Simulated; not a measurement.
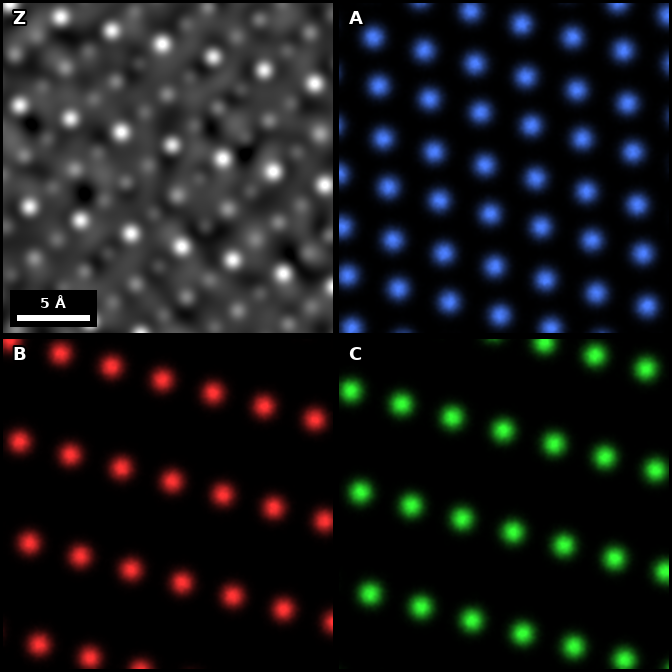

AgBiSe₂ (R-3m, No. 166) along [100]. Panel Z: The image is simulated as a sum over atoms of Z^1.8, blurred by a 0.92 Å probe (no channelling). The display is stretched by a gamma of 0.8; percentages refer to the linear signal. The speckle of an amorphous layer was added. The other panels are simulated element maps (the number of atoms of one element along the beam, blurred by 1.2 Å, with counting noise; each on its own scale, no channelling). Structure: a calculation's starting geometry.

Space group R-3m:H (No. 166). a = 4.172 Å, b = 4.172 Å, c = 19.755 Å, α = 90.00°, β = 90.00°, γ = 120.00°
```
atom  site  symmetry       x       y       z
  Ag    3a       -3m  0.0000  0.0000  0.0000
  Bi    3b       -3m  0.3333  0.6667  0.1667
  Se    6c        3m  0.0000  0.0000  0.2538
```

**Which element does each lettered map show?**

A: Se, B: Bi, C: Ag. The projected cell (3.61 × 6.69 Å, 100°) holds 4 columns: 2 of Se, 1 of Ag and 1 of Bi. No column is shared by two of the mapped elements.

The run behind this (4 atoms in its input) took 3.6 min on one thread (processor not recorded). The command was `dft run input.yaml --threads 1 --pin off --max-ram 3072MiB --backend cpu --events-out ev --progress --plain --runs-dir out`. The program was a development build.
